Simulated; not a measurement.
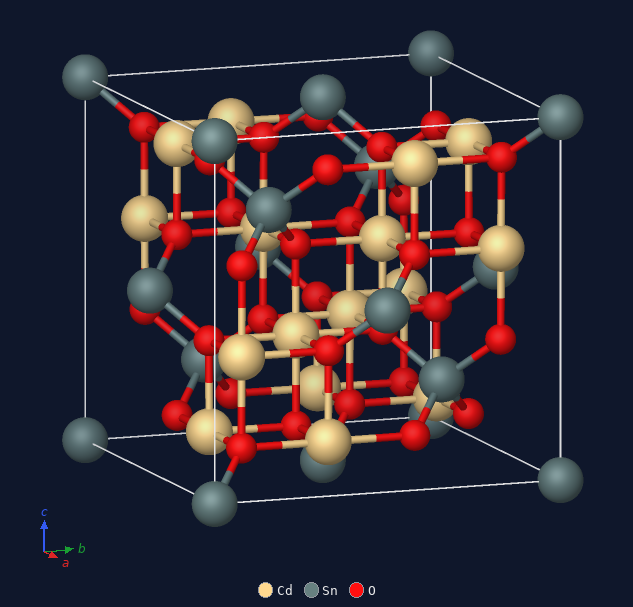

We look at a ball-and-stick model of the crystal slightly off an axis. Thin lines show the conventional unit cell, with boundary atoms drawn in all their periodic places.

The composition is Cd$_{2}$SnO$_{4}$.

Q: To which structure type does it belong?

A: Spinel.

Q: What is Sn bonded to?

A: Each Sn has four O in a tetrahedral arrangement.

Q: What surrounds each O atom?

A: Three Cd and one Sn.

Q: Does the bonding give isolated units, chains, sheets or a framework?

A: The bonds build a three-dimensional framework.

Provenance: a structure listed in the Materials Project. Earlier steps of the study may have refined or changed the cell and positions. An electronic-structure calculation with the program was run on it.

At this level of theory the cell isn't at rest (stretched, at -6 GPa), so its distances can differ from those at equilibrium, the more so the softer the solid.

Run time: the run behind this (14 atoms in its input) took 32 s of wall time on one thread of Intel Xeon Platinum 8259CL (Skylake/Cascade Lake), with a peak memory of 1.2 GiB. The host was shared, and the program was a development build.
